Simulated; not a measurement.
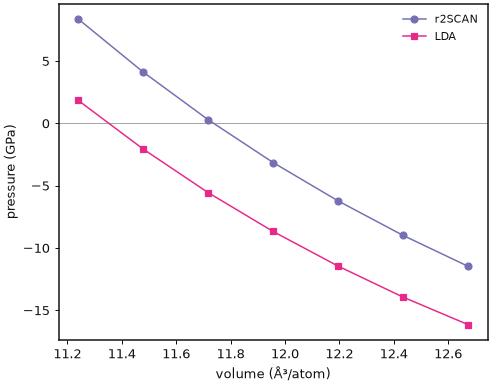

Calculation: all-electron LAPW DFT, collinear spins; energies at scaled volumes of the given cell, shape and fractions fixed, counted from the fit's minimum, third-order Birch-Murnaghan fit. All runs: collinear spin.

```tsv
setting	value
k mesh	9×9×9
occupations	Fermi–Dirac
smearing width	0.05 eV
potentials	all electron LAPW, scalar relativistic
```

Pressure against volume, with one curve for each functional, for AlNi (space group Pm-3m).

The fitted equilibrium volumes, smallest first, are LDA 11.349, r2SCAN 11.737 Å³/atom. The fitted bulk moduli, smallest first, are r2SCAN 176.2, LDA 186.4 GPa. For r2SCAN, the pressure falls from 8.39 GPa at volume 11.24 Å³/atom to −11.47 GPa at 12.67 Å³/atom, and changes sign near 11.74 Å³/atom. For LDA, the pressure falls from 1.86 GPa at volume 11.24 Å³/atom to −16.15 GPa at 12.67 Å³/atom, and changes sign near 11.35 Å³/atom.

Limits of the calculation: the program warns: seeded moment not kept.

Wall time of the runs with 2 atoms in the input: LDA equation of state, 61 s; r2SCAN equation of state, 2.2 min. They ran on 2 threads of Arm Neoverse V1. Each time covers all that its run computed. The hosts were shared with other jobs. The program was a development build.
